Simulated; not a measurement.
Cell and atoms:

```xyz
6
Lattice="3.9978 0.0000 0.0000 -1.9989 3.4622 0.0000 0.0000 0.0000 9.7925" Properties=species:S:1:pos:R:3 pbc="T T T"
Ga    0.0000    0.0000    0.0000
As    1.9989    1.1541    0.9910
Ga    1.9989    1.1541    3.2642
As    0.0000    2.3081    4.2552
Ga    0.0000    2.3081    6.5283
As    0.0000    0.0000    7.5194
```

Q: Work out the structure from the coordinates.

A: The material is GaAs. Symmetry: R3m (No. 160), rhombohedral (trigonal R) lattice. Cell content 3 Ga, 3 As; Z = 3. Ga is coordinated by four As in a distorted tetrahedral arrangement at 2.27 to 2.51 Å. Each As atom has four Ga in a distorted tetrahedral arrangement at 2.27 to 2.51 Å around it. The bonds build a three-dimensional framework.

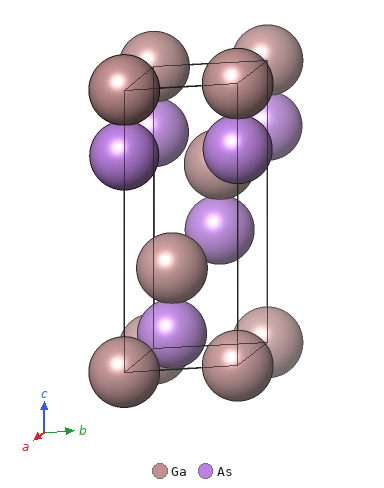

The figure gives a space-filling picture of the atoms, viewed slightly off an axis. The parallelepiped is the conventional unit cell. Colours: gallium pink, arsenic purple.

The initial geometry was a structure as deposited in the Crystallography Open Database. The cell was then strained or its atoms displaced on purpose. It was the input of a calculation with the program.

At this level of theory the cell isn't at rest (force components up to 1.3 eV/Å), so its distances can differ from those at equilibrium, the more so the softer the solid.

The r2SCAN single point behind this (2 atoms in its input) took 5.6 s of wall time on one thread of Intel Xeon 6975P-C (Granite Rapids), with a peak memory of 0.55 GiB. Launch command: `dft run input.yaml --threads 1 --pin off --max-ram 2560MiB --backend cpu --events-out ev --progress --plain --runs-dir out`. The host was shared, so the time is rough. The program was a development build.
